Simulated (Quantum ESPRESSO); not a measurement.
# CuAu (P4/mmm) in Quantum ESPRESSO: further runs

The runs below take CuAu through single point, equation of state, with PBEsol.

Everything below comes from runs of Quantum ESPRESSO 7.5. Logs are shortened: lines on timing, memory, paths and dates and some standing lists are left out, and cuts for length are marked.

## Step 1: Starting point

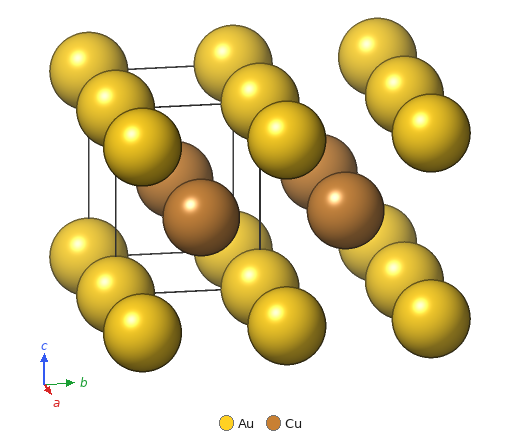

The structure, seen slightly off an axis (gold amber, copper orange).

## Step 2: Single point, PBEsol, 13.68 Å³/atom

File pw.in:

```
&CONTROL
  calculation = 'scf'
  prefix = 'pwscf'
  outdir = './tmp'
  pseudo_dir = './pseudo'
  tstress = .true.
  disk_io = 'nowf'
/
&SYSTEM
  ibrav = 0
  nat = 2
  ntyp = 2
  ecutwfc = 56
  ecutrho = 448
  nbnd = 22
  occupations = 'smearing'
  smearing = 'fd'
  degauss = 0.00367493
/
&ELECTRONS
  conv_thr = 4d-10
  electron_maxstep = 120
  mixing_beta = 0.5
/
ATOMIC_SPECIES
Au   196.9666 au_pbesol_v1.uspp.F.UPF
Cu    63.5460 cu_pbesol_v1.2.uspp.F.UPF
CELL_PARAMETERS angstrom
   2.7533711214    0.0000000000    0.0000000000
   0.0000000000    2.7533711214    0.0000000000
   0.0000000000    0.0000000000    3.6097748106
ATOMIC_POSITIONS crystal
Au     0.0000000000    0.0000000000    0.0000000000
Cu     0.5000000000    0.5000000000    0.5000000000
K_POINTS automatic
9 9 7 0 0 0
```

Potentials or basis: GBRV 1.5 PBEsol.

On the command line:

```bash
OMP_NUM_THREADS=1 mpirun -n 2 pw.x -nk 2 -in pw.in > pw.out
```

pw.out:

```text
This program is part of the open-source Quantum ESPRESSO suite
     for quantum simulation of materials; please cite
[... 13 lines left out ...]
     --------------------
     sticks:   dense  smooth     PW     G-vecs:    dense   smooth      PW
     Sum         973     489    145                29585    10497    1819

     Using Slab Decomposition

     bravais-lattice index     =            0
     lattice parameter (alat)  =       5.2031  a.u.
     unit-cell volume          =     184.6742 (a.u.)^3
     number of atoms/cell      =            2
     number of atomic types    =            2
     number of electrons       =        30.00
     number of Kohn-Sham states=           22
     kinetic-energy cutoff     =      56.0000  Ry
     charge density cutoff     =     448.0000  Ry
     scf convergence threshold =      4.0E-10
     mixing beta               =       0.5000
     number of iterations used =            8  plain     mixing
     Exchange-correlation= SLA  PW   PSX  PSC
                           (   1   4  10   8   0   0   0)

     celldm(1)=   5.203117  celldm(2)=   0.000000  celldm(3)=   0.000000
     celldm(4)=   0.000000  celldm(5)=   0.000000  celldm(6)=   0.000000

     crystal axes: (cart. coord. in units of alat)
               a(1) = (   1.000000   0.000000   0.000000 )
               a(2) = (   0.000000   1.000000   0.000000 )
               a(3) = (   0.000000   0.000000   1.311038 )

     reciprocal axes: (cart. coord. in units 2 pi/alat)
               b(1) = (  1.000000  0.000000  0.000000 )
               b(2) = (  0.000000  1.000000  0.000000 )
               b(3) = (  0.000000  0.000000  0.762754 )

     PseudoPot. # 1 for Au read from file:
     au_pbesol_v1.uspp.F.UPF
     Pseudo is Ultrasoft + core correction, Zval = 11.0
     Generated by new atomic code, or converted to UPF format
     Using radial grid of  985 points,  7 beta functions with:
                l(1) =   0
                l(2) =   0
                l(3) =   1
                l(4) =   1
                l(5) =   2
                l(6) =   2
                l(7) =   3
     Q(r) pseudized with  6 coefficients,  rinner =    1.900   1.900   1.900
                                                       1.900   1.900   1.900
                                                       1.900

     PseudoPot. # 2 for Cu read from file:
     cu_pbesol_v1.2.uspp.F.UPF
     Pseudo is Ultrasoft + core correction, Zval = 19.0
     Generated by new atomic code, or converted to UPF format
     Using radial grid of  867 points,  6 beta functions with:
                l(1) =   0
                l(2) =   0
                l(3) =   1
                l(4) =   1
                l(5) =   2
                l(6) =   2
     Q(r) pseudized with  8 coefficients,  rinner =    1.150   1.150   1.150
                                                       1.150   1.150

     atomic species   valence    mass     pseudopotential
     Au               11.00   196.96660     Au( 1.00)
     Cu               19.00    63.54600     Cu( 1.00)

     16 Sym. Ops., with inversion, found

   Cartesian axes

     site n.     atom                  positions (alat units)
         1        Au     tau(   1) = (   0.0000000   0.0000000   0.0000000  )
         2        Cu     tau(   2) = (   0.5000000   0.5000000   0.6555191  )

     number of k points=    60  Fermi-Dirac smearing, width (Ry)=  0.0037
                       cart. coord. in units 2pi/alat
        k(    1) = (   0.0000000   0.0000000   0.0000000), wk =   0.0035273
        k(    2) = (   0.0000000   0.0000000   0.1089649), wk =   0.0070547
        k(    3) = (   0.0000000   0.0000000   0.2179298), wk =   0.0070547
        k(    4) = (   0.0000000   0.0000000   0.3268947), wk =   0.0070547
        k(    5) = (   0.0000000   0.1111111   0.0000000), wk =   0.0141093
        k(    6) = (   0.0000000   0.1111111   0.1089649), wk =   0.0282187
[... 52 lines left out ...]
        k(   59) = (   0.4444444   0.4444444   0.2179298), wk =   0.0282187
        k(   60) = (   0.4444444   0.4444444   0.3268947), wk =   0.0282187

     Dense  grid:    29585 G-vectors     FFT dimensions: (  36,  36,  45)

     Smooth grid:    10497 G-vectors     FFT dimensions: (  25,  25,  36)

     Check: negative core charge=   -0.000002

     Initial potential from superposition of free atoms

     starting charge      28.9999, renormalised to      30.0000
     Starting wfcs are   22 randomized atomic wfcs

     Self-consistent Calculation

     iteration #  1     ecut=    56.00 Ry     beta= 0.50
     Davidson diagonalization with overlap
     ethr =  1.00E-02,  avg # of iterations =  5.1

     total energy              =    -517.80509285 Ry
     estimated scf accuracy    <       1.22955924 Ry

     iteration #  2     ecut=    56.00 Ry     beta= 0.50
     Davidson diagonalization with overlap
     ethr =  4.10E-03,  avg # of iterations =  2.0

     total energy              =    -518.21359946 Ry
     estimated scf accuracy    <       0.33249176 Ry

     iteration #  3     ecut=    56.00 Ry     beta= 0.50
     Davidson diagonalization with overlap
     ethr =  1.11E-03,  avg # of iterations =  1.9

     total energy              =    -518.26519605 Ry
     estimated scf accuracy    <       0.02987900 Ry

     iteration #  4     ecut=    56.00 Ry     beta= 0.50
     Davidson diagonalization with overlap
     ethr =  9.96E-05,  avg # of iterations =  3.3

     total energy              =    -518.27036011 Ry
     estimated scf accuracy    <       0.00584954 Ry

     iteration #  5     ecut=    56.00 Ry     beta= 0.50
     Davidson diagonalization with overlap
     ethr =  1.95E-05,  avg # of iterations =  3.5

     total energy              =    -518.27143117 Ry
     estimated scf accuracy    <       0.00061559 Ry

     iteration #  6     ecut=    56.00 Ry     beta= 0.50
     Davidson diagonalization with overlap
     ethr =  2.05E-06,  avg # of iterations =  6.6

     total energy              =    -518.27158733 Ry
     estimated scf accuracy    <       0.00003545 Ry

     iteration #  7     ecut=    56.00 Ry     beta= 0.50
     Davidson diagonalization with overlap
     ethr =  1.18E-07,  avg # of iterations =  2.2

     total energy              =    -518.27159815 Ry
     estimated scf accuracy    <       0.00000176 Ry

     iteration #  8     ecut=    56.00 Ry     beta= 0.50
     Davidson diagonalization with overlap
     ethr =  5.87E-09,  avg # of iterations =  2.9

     total energy              =    -518.27159881 Ry
     estimated scf accuracy    <       0.00000003 Ry

     iteration #  9     ecut=    56.00 Ry     beta= 0.50
     Davidson diagonalization with overlap
     ethr =  9.48E-11,  avg # of iterations =  4.3

     total energy              =    -518.27159883 Ry
     estimated scf accuracy    <       0.00000002 Ry

     iteration # 10     ecut=    56.00 Ry     beta= 0.50
     Davidson diagonalization with overlap
     ethr =  8.22E-11,  avg # of iterations =  2.0

     End of self-consistent calculation

          k = 0.0000 0.0000 0.0000 (  1305 PWs)   bands (ev):

   -95.0984 -52.6607 -52.6418 -52.6418   6.5264   9.8372   9.9950  12.6510
    12.6510  13.8345  13.9434  14.7253  15.2354  15.4907  15.4907  18.9136
    25.5523  27.1678  27.1678  34.2997  34.5341  34.5744

          k = 0.0000 0.0000 0.1090 (  1292 PWs)   bands (ev):

   -95.0984 -52.6609 -52.6418 -52.6418   6.7860   9.8867  10.0872  12.7068
    12.7068  13.8654  13.8793  14.6460  15.1835  15.3142  15.3142  17.5486
    27.2963  27.6867  27.6867  33.0729  34.3911  36.0973

          k = 0.0000 0.0000 0.2179 (  1304 PWs)   bands (ev):

   -95.0983 -52.6612 -52.6418 -52.6418   7.4923  10.0050  10.3165  12.8587
    12.8587  13.6834  13.9955  14.3733  14.9091  14.9091  15.0512  15.3450
    29.1094  29.1094  30.5598  32.1508  34.1837  35.9263

          k = 0.0000 0.0000 0.3269 (  1336 PWs)   bands (ev):

   -95.0983 -52.6615 -52.6419 -52.6419   8.2913  10.1083  10.5493  13.0261
    13.0261  13.3203  13.5293  14.1152  14.4956  14.5537  14.5537  14.9187
    31.1348  31.1348  31.6903  32.3312  33.6287  33.6287

          k = 0.0000 0.1111 0.0000 (  1305 PWs)   bands (ev):

   -95.0982 -52.6605 -52.6446 -52.6416   6.8276   9.9815  10.1863  12.4597
    12.7255  13.6989  13.9911  14.7133  15.0196  15.0964  15.4225  19.7949
    24.8231  26.1900  27.6964  33.8956  34.7083  36.5609

          k = 0.0000 0.1111 0.1090 (  1299 PWs)   bands (ev):

   -95.0982 -52.6607 -52.6446 -52.6416   7.0823  10.0314  10.2750  12.4797
    12.7541  13.7447  13.9377  14.6385  14.8133  14.9516  15.3935  18.3964
    25.6037  27.6597  28.1815  32.9302  35.3183  35.7450

          k = 0.0000 0.1111 0.2179 (  1297 PWs)   bands (ev):

   -95.0982 -52.6610 -52.6446 -52.6416   7.7768  10.1509  10.4735  12.5278
    12.8464  13.7968  13.8290  14.1838  14.5408  14.7343  15.2533  16.2775
    26.9274  29.5330  30.7319  31.7266  33.9786  35.8709

          k = 0.0000 0.1111 0.3269 (  1311 PWs)   bands (ev):

   -95.0981 -52.6613 -52.6446 -52.6416   8.5752  10.2763  10.5504  12.6808
    12.9718  13.3019  13.7134  13.7689  14.5263  14.7525  14.9670  15.0312
    28.5442  30.2273  31.5149  32.2307  33.8960  34.5614

          k = 0.0000 0.2222 0.0000 (  1308 PWs)   bands (ev):

   -95.0977 -52.6600 -52.6517 -52.6411   7.6561  10.2726  10.8172  11.9611
    12.9353  13.3410  14.0391  14.3528  14.7668  14.8117  15.2288  21.6537
    22.1603  25.9493  29.1270  32.4567  34.0998  36.2250

          k = 0.0000 0.2222 0.1090 (  1298 PWs)   bands (ev):

   -95.0977 -52.6601 -52.6517 -52.6411   7.8820  10.3047  10.9193  11.9367
    12.8543  13.4048  14.0217  14.2219  14.6846  14.7130  15.3350  19.9498
    22.6031  27.9656  29.5259  31.1083  34.6077  35.5557

          k = 0.0000 0.2222 0.2179 (  1309 PWs)   bands (ev):

   -95.0977 -52.6604 -52.6517 -52.6411   8.4824  10.3424  11.1217  11.9840
    12.7850  13.3331  13.8953  14.0103  14.6185  14.7007  15.3740  17.5065
    23.7484  29.0785  30.6690  31.2656  33.8997  35.6861

          k = 0.0000 0.2222 0.3269 (  1307 PWs)   bands (ev):

   -95.0977 -52.6606 -52.6517 -52.6411   9.1578  10.2615  11.1066  12.5205
    12.8313  13.1084  13.3880  13.9677  14.7812  14.9550  15.2296  15.6630
    25.3132  27.1151  32.3907  32.5441  34.7301  35.4300
[... 243 lines left out ...]
   -95.0956 -52.6634 -52.6577 -52.6574   9.7188  10.8175  10.9001  11.1257
    13.3498  14.5549  14.9144  15.1015  15.2256  15.4852  15.9506  18.3368
    24.2838  26.6818  27.3900  28.0765  29.7976  29.8975

          k = 0.3333 0.4444 0.1090 (  1302 PWs)   bands (ev):

   -95.0956 -52.6634 -52.6578 -52.6575   9.7997  10.7886  11.1292  11.1554
    13.2382  14.2363  14.7253  14.8718  15.2676  15.3627  16.6604  18.8897
    24.1205  25.7221  26.3201  27.7970  29.4696  31.5319

          k = 0.3333 0.4444 0.2179 (  1306 PWs)   bands (ev):

   -95.0956 -52.6634 -52.6579 -52.6577  10.0048  10.6925  11.1471  11.8569
    12.9617  13.7980  14.3570  14.7643  15.1289  15.2095  17.8231  20.1128
    22.6286  24.6223  25.4859  27.3149  29.3941  31.4175

          k = 0.3333 0.4444 0.3269 (  1319 PWs)   bands (ev):

   -95.0956 -52.6635 -52.6580 -52.6578  10.2494  10.5227  11.1735  12.6116
    12.9353  13.6045  13.8019  14.6491  14.9639  15.1499  19.0339  20.7445
    21.6034  23.0318  25.9349  27.4563  28.6034  30.2880

          k = 0.4444 0.4444 0.0000 (  1310 PWs)   bands (ev):

   -95.0953 -52.6629 -52.6629 -52.6569   9.3533  10.7462  10.7575  10.9098
    14.7851  15.1246  15.1946  15.2302  15.4970  15.5932  16.6222  18.0170
    22.9871  24.8448  27.2385  28.5478  29.0612  30.6825

          k = 0.4444 0.4444 0.1090 (  1315 PWs)   bands (ev):

   -95.0953 -52.6629 -52.6629 -52.6570   9.4481  10.7615  10.7627  11.1638
    14.5206  14.7350  15.0171  15.1165  15.2282  15.3575  17.6277  18.8416
    23.0472  24.4507  26.6316  28.0110  28.3990  30.0032

          k = 0.4444 0.4444 0.2179 (  1317 PWs)   bands (ev):

   -95.0953 -52.6630 -52.6630 -52.6573   9.6808  10.7695  10.8011  11.8693
    13.9131  13.9376  14.6368  14.9103  15.2130  15.2507  19.1353  20.5186
    22.9787  23.9983  24.9156  26.8120  27.2616  28.8126

          k = 0.4444 0.4444 0.3269 (  1316 PWs)   bands (ev):

   -95.0953 -52.6630 -52.6630 -52.6576   9.8964  10.7615  10.8396  12.8344
    13.5031  13.5048  13.9518  14.7193  15.1981  15.2418  20.5910  22.2197
    22.4121  23.3708  24.6337  24.9151  26.3716  28.0150

     the Fermi energy is    16.9332 ev

!    total energy              =    -518.27159883 Ry
     estimated scf accuracy    <          1.4E-10 Ry
     smearing contrib. (-TS)   =      -0.00026447 Ry
     internal energy E=F+TS    =    -518.27133437 Ry

     The total energy is F=E-TS. E is the sum of the following terms:
     one-electron contribution =    -291.75879891 Ry
     hartree contribution      =     172.11511759 Ry
     xc contribution           =    -100.47078606 Ry
     ewald contribution        =    -298.15686698 Ry

     convergence has been achieved in  10 iterations

     Computing stress (Cartesian axis) and pressure

          total   stress  (Ry/bohr**3)                   (kbar)     P=       70.16
   0.00050218   0.00000000   0.00000000           73.87        0.00        0.00
   0.00000000   0.00050218   0.00000000            0.00       73.87        0.00
   0.00000000   0.00000000   0.00042637            0.00        0.00       62.72

=------------------------------------------------------------------------------=
   JOB DONE.
=------------------------------------------------------------------------------=
```

It took 8.1 s on 2 MPI ranks of AMD EPYC 9R45 (Zen 5), shared host; peak memory 0.32 GiB.

Results:

```
Free energy            : -7051.4443 eV
Pressure               : 7.0 GPa
Band gap on the k mesh : none (metal or under the smearing width)
```

## Step 3: Single point, PBEsol, 13.97 Å³/atom

pw.in: that of step 2 with these lines changed.

```diff
@@ -28,5 +28,5 @@
 CELL_PARAMETERS angstrom
-   2.7533711214    0.0000000000    0.0000000000
-   0.0000000000    2.7533711214    0.0000000000
-   0.0000000000    0.0000000000    3.6097748106
+   2.7727616977    0.0000000000    0.0000000000
+   0.0000000000    2.7727616977    0.0000000000
+   0.0000000000    0.0000000000    3.6351965976
 ATOMIC_POSITIONS crystal
```

Potentials or basis: GBRV 1.5 PBEsol.

On the command line:

```bash
OMP_NUM_THREADS=1 mpirun -n 2 pw.x -nk 2 -in pw.in > pw.out
```

Run time: 8.2 s. Hardware: 2 MPI ranks of AMD EPYC 9R45 (Zen 5), shared host; peak memory 0.34 GiB.

It converged, with:

```yaml
Free_energy: -7051.4627 eV
Pressure: 2.8 GPa
Band_gap_on_the_k_mesh: none (metal or under the smearing width)
```

## Step 4: Single point, PBEsol, 14.27 Å³/atom

pw.in: that of step 3 with these lines changed.

```diff
@@ -28,5 +28,5 @@
 CELL_PARAMETERS angstrom
-   2.7727616977    0.0000000000    0.0000000000
-   0.0000000000    2.7727616977    0.0000000000
-   0.0000000000    0.0000000000    3.6351965976
+   2.7918847965    0.0000000000    0.0000000000
+   0.0000000000    2.7918847965    0.0000000000
+   0.0000000000    0.0000000000    3.6602677112
 ATOMIC_POSITIONS crystal
```

On the command line:

```bash
OMP_NUM_THREADS=1 mpirun -n 2 pw.x -nk 2 -in pw.in > pw.out
```

Wall time 8.8 s (2 MPI ranks of AMD EPYC 9R45 (Zen 5), shared host); peak memory 0.34 GiB.

It converged, with:

* Free energy: -7051.4667 eV
* Pressure: -1.0 GPa
* Band gap on the k mesh: none (metal or under the smearing width)

## Step 5: Single point, PBEsol, 14.56 Å³/atom

pw.in: that of step 4 with these lines changed.

```diff
@@ -28,5 +28,5 @@
 CELL_PARAMETERS angstrom
-   2.7918847965    0.0000000000    0.0000000000
-   0.0000000000    2.7918847965    0.0000000000
-   0.0000000000    0.0000000000    3.6602677112
+   2.8107494552    0.0000000000    0.0000000000
+   0.0000000000    2.8107494552    0.0000000000
+   0.0000000000    0.0000000000    3.6850000000
 ATOMIC_POSITIONS crystal
```

On the command line:

```bash
OMP_NUM_THREADS=1 mpirun -n 2 pw.x -nk 2 -in pw.in > pw.out
```

Run time: 8.7 s. Hardware: 2 MPI ranks of AMD EPYC 9R45 (Zen 5), shared host; peak memory 0.34 GiB.

It converged, with:

```
Free energy            : -7051.4579 eV
Pressure               : -4.2 GPa
Band gap on the k mesh : none (metal or under the smearing width)
```

## Step 6: Single point, PBEsol, 14.85 Å³/atom

pw.in: that of step 5 with these lines changed.

```diff
@@ -28,5 +28,5 @@
 CELL_PARAMETERS angstrom
-   2.8107494552    0.0000000000    0.0000000000
-   0.0000000000    2.8107494552    0.0000000000
-   0.0000000000    0.0000000000    3.6850000000
+   2.8293642325    0.0000000000    0.0000000000
+   0.0000000000    2.8293642325    0.0000000000
+   0.0000000000    0.0000000000    3.7094046847
 ATOMIC_POSITIONS crystal
```

Potentials or basis: GBRV 1.5 PBEsol.

On the command line:

```bash
OMP_NUM_THREADS=1 mpirun -n 2 pw.x -nk 2 -in pw.in > pw.out
```

Run time: 9.4 s. Hardware: 2 MPI ranks of AMD EPYC 9R45 (Zen 5), shared host; peak memory 0.34 GiB.

It converged, with:

| Property | Result |
| --- | --- |
| Free energy | -7051.4381 eV |
| Pressure | -7.0 GPa |
| Band gap on the k mesh | none (metal or under the smearing width) |

## Step 7: Single point, PBEsol, 15.14 Å³/atom

pw.in: that of step 6 with these lines changed.

```diff
@@ -28,5 +28,5 @@
 CELL_PARAMETERS angstrom
-   2.8293642325    0.0000000000    0.0000000000
-   0.0000000000    2.8293642325    0.0000000000
-   0.0000000000    0.0000000000    3.7094046847
+   2.8477372423    0.0000000000    0.0000000000
+   0.0000000000    2.8477372423    0.0000000000
+   0.0000000000    0.0000000000    3.7334924031
 ATOMIC_POSITIONS crystal
```

On the command line:

```bash
OMP_NUM_THREADS=1 mpirun -n 2 pw.x -nk 2 -in pw.in > pw.out
```

Run time: 9.3 s. Hardware: 2 MPI ranks of AMD EPYC 9R45 (Zen 5), shared host; peak memory 0.36 GiB.

It converged, with:

| Property | Result |
| --- | --- |
| Free energy | -7051.4087 eV |
| Pressure | -9.5 GPa |
| Band gap on the k mesh | none (metal or under the smearing width) |

## Step 8: Single point, PBEsol, 15.43 Å³/atom

pw.in: that of step 7 with these lines changed.

```diff
@@ -28,5 +28,5 @@
 CELL_PARAMETERS angstrom
-   2.8477372423    0.0000000000    0.0000000000
-   0.0000000000    2.8477372423    0.0000000000
-   0.0000000000    0.0000000000    3.7334924031
+   2.8658761851    0.0000000000    0.0000000000
+   0.0000000000    2.8658761851    0.0000000000
+   0.0000000000    0.0000000000    3.7572732506
 ATOMIC_POSITIONS crystal
```

On the command line:

```bash
OMP_NUM_THREADS=1 mpirun -n 2 pw.x -nk 2 -in pw.in > pw.out
```

Wall time 9.3 s (2 MPI ranks of AMD EPYC 9R45 (Zen 5), shared host); peak memory 0.36 GiB.

Results (log left out):

- Free energy: -7051.3708 eV
- Pressure: -11.6 GPa
- Band gap on the k mesh: none (metal or under the smearing width)

## Step 9: Equation of state, PBEsol

Potentials or basis: GBRV 1.5 PBEsol.

No new run: the results of the series are fitted here.

Results:

- Equilibrium volume: 14.20 Å³/atom
- Bulk modulus at fixed shape and positions: 175 GPa
- Pressure derivative of the bulk modulus: 5.5

Energy against volume, from the lowest point:
| volume (Å³/atom) | energy (meV/atom) |
| --- | --- |
| 13.683 | 11.17 |
| 13.974 | 1.97 |
| 14.265 | 0.00 |
| 14.556 | 4.36 |
| 14.847 | 14.26 |
| 15.139 | 28.99 |
| 15.430 | 47.93 |

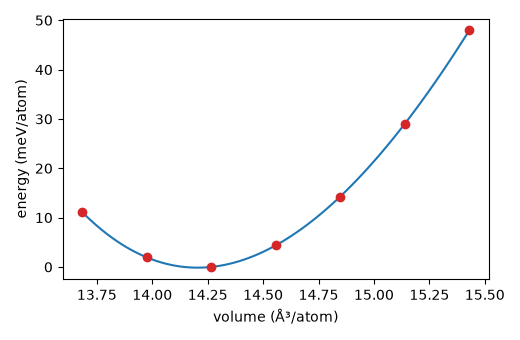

E(V) and its fit.

Caveat: the cell was scaled at fixed shape and fractional positions, which overstates the stiffness of a crystal with free parameters, most of all of layers and chains. The run has no spin-orbit coupling, so splittings on Au are missing.
